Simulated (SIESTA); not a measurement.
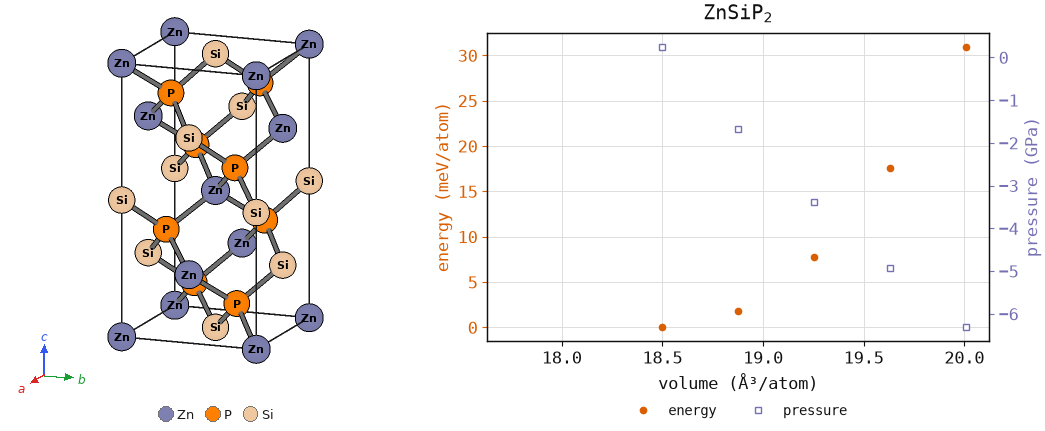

Plotted: energy and pressure against volume for ZnSiP₂, space group I-42d (No. 122). The conventional cell is drawn beside the plot.

Cell as given: a = 6.465 Å, b = 6.465 Å, c = 6.465 Å, α = 130.88°, β = 130.88°, γ = 72.00°; 8 atoms.

Computed with SIESTA 5.4.2: DFT in numerical atomic orbitals with pseudopotentials, no spin polarisation; energies at scaled volumes of the given cell, shape and fractions fixed, counted from the fit's minimum, third-order Birch-Murnaghan fit. Level: LDA.

- k mesh: 5×5×5
- occupations: Fermi–Dirac
- smearing width: 0.05 eV
- potentials: PseudoDojo 0.4 standard, converted to PSML, two zetas on semicore shells
- program settings: basis DZP, mesh cutoff 800 Ry

The points at volume 17.74 Å³/atom and 18.12 Å³/atom are left out of the plot. What values does the calculation give there?

```tsv
volume (Å³/atom)	energy (meV/atom)	pressure (GPa)
17.74	11.36	4.74
18.12	3.06	2.37
```

Keep in mind: mulliken charges mean little with such far-reaching orbitals; short basis over semicore shells; valence orbitals made in semicore potential; the atomic fractions, and in a volume scan the shape, are frozen while scaling, which makes layered, chain and framework solids too stiff.

Cost: a run of the LDA equation of state behind this (8 atoms in its input) needed 15 min (wall time) on one thread of Arm Neoverse V1. The host was shared with other jobs, which can slow a run.
